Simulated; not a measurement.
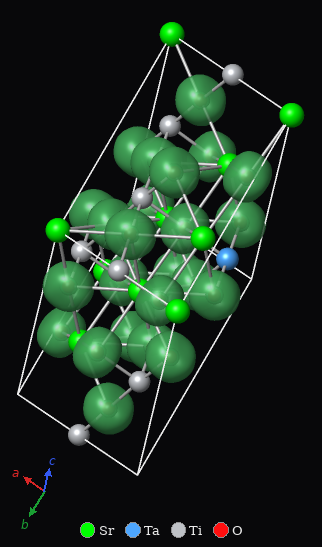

The picture shows: Sr7TaTi6O21 (cell with a defect). Isosurface of the electron localisation function at 0.65 (green), seen at an oblique angle. Only the valence region is drawn (cores and ρ < 0.01 e/Å³ removed). Sticks mark near contacts.

The SCF solution may not be the lowest one; the program warned that a starting moment wasn't kept; spin-polarised, but the moments vanished.

All numbers below come from DFT PBEsol, scalar-relativistic, plane waves, PAW.

Core electrons are frozen (PAW), and the valence fields are smoothed inside the atomic spheres.

Identify the bonds, lone pairs and shells in this picture.

The surface consists of 21 regions wrapped around O (the valence shell of each), counted in one cell of 35 atoms. Regions shared between cells count once. Profiles from the grid: Ti–O (1.91 Å): the ELF peaks at about 0.80 in the valence shell of O, 0.6 Å from its nucleus, and is about 0.20 at the midpoint: no shared electron pair shows on this line. Ta–O (1.96 Å): the ELF peaks at about 0.80 in the valence shell of O, 0.6 Å from its nucleus, and drops to about 0.20 between the two atoms (no localised pair shows between them).

Time and hardware: the PBEsol relaxation behind this (35 atoms in its input) needed 1.8 min of wall time on 8 threads of Arm Neoverse V2, with a peak memory of 2.7 GiB. The command was `dft run input.yaml --threads 8 --pin off --max-ram 16384MiB --backend cpu --events-out ev --progress --plain --runs-dir out`. The host was shared with other jobs. The program was a development build.
